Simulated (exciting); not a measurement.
Consider Rb.

The calculation's input:

```
<input>
  <title>Rb</title>
  <structure speciespath="./" tshift="false">
    <crystal scale="1">
      <basevect>-5.583218250193 5.583218250193 5.160549508245</basevect>
      <basevect>5.583218250193 -5.583218250193 5.160549508245</basevect>
      <basevect>5.583218250193 5.583218250193 -5.160549508245</basevect>
    </crystal>
    <species speciesfile="Rb.xml" rmt="2.3">
      <atom coord="0.000000000000 0.000000000000 0.000000000000"/>
    </species>
  </structure>
  <groundstate do="fromscratch" ngridk="7 7 7" rgkmax="9" gmaxvr="14" lmaxapw="10" lmaxmat="10" lmaxvr="8" xctype="GGA_PBE_SOL" stype="Fermi Dirac" swidth="0.00183747" nempty="8" ValenceRelativity="iora*" epsengy="1e-05" epspot="1e-05" maxscl="60" tforce="true" outputlevel="normal"/>
  <properties>
    <chargedensityplot>
      <plot3d>
        <box grid="25 25 25">
          <origin coord="0 0 0"/>
          <point coord="1 0 0"/>
          <point coord="0 1 0"/>
          <point coord="0 0 1"/>
        </box>
      </plot3d>
    </chargedensityplot>
    <elfplot>
      <plot3d>
        <box grid="25 25 25">
          <origin coord="0 0 0"/>
          <point coord="1 0 0"/>
          <point coord="0 1 0"/>
          <point coord="0 0 1"/>
        </box>
      </plot3d>
    </elfplot>
    <exccplot>
      <plot3d>
        <box grid="25 25 25">
          <origin coord="0 0 0"/>
          <point coord="1 0 0"/>
          <point coord="0 1 0"/>
          <point coord="0 0 1"/>
        </box>
      </plot3d>
    </exccplot>
  </properties>
</input>
```

Launched as:

```sh
OMP_NUM_THREADS=1 exciting_smp
```

Below, planes, directions and counts refer to the conventional cell (a = 5.91 Å, b = 5.91 Å, c = 5.46 Å, α = 90.00°, β = 90.00°, γ = 90.00°).

Space group I4/mmm; a cell that goes back to a database of computed crystals (as listed there, or changed since), not necessarily the ambient phase.

All numbers below come from exciting, Kohn-Sham DFT of a periodic cell, PBEsol, all-electron LAPW+lo, shipped species files.

Q: Predict the electron density and electron localisation function between the atoms.

A: Rb–Rb (4.99 Å): ρ is about 0.01 e/Å³ halfway; the ELF is about 0.20 at the midpoint: no shared electron pair shows on this line.

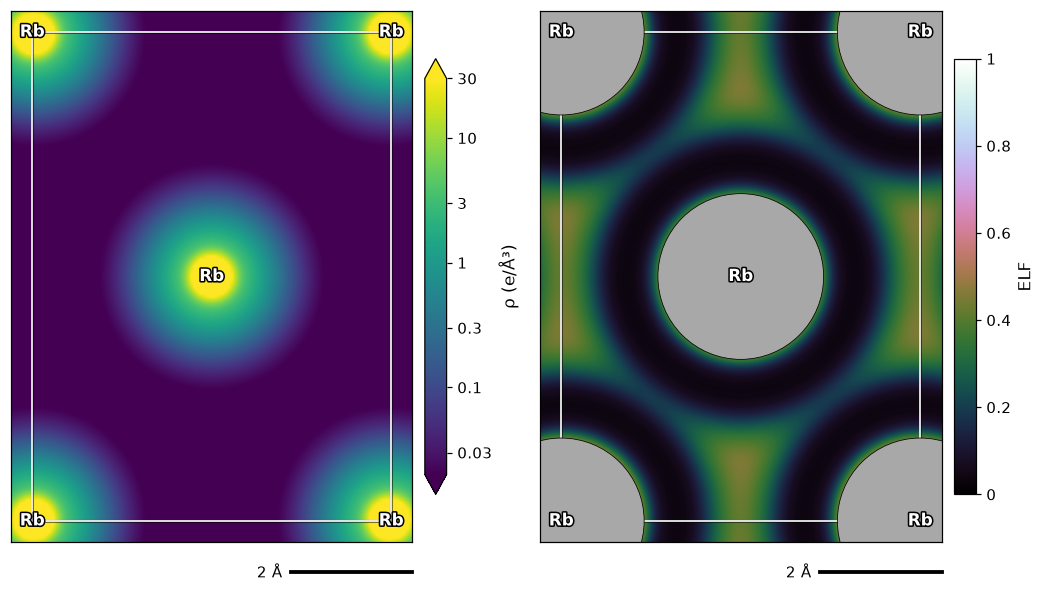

Computed electron density and electron localisation function on the (101) plane of the conventional cell, in this order. Grey discs cover the atomic cores in the ELF map. 

The calculation treats all electrons.

Cost: the PBEsol single point behind this took 9.4 min (wall time) on one thread of Arm Neoverse V1. The host was shared with other jobs.
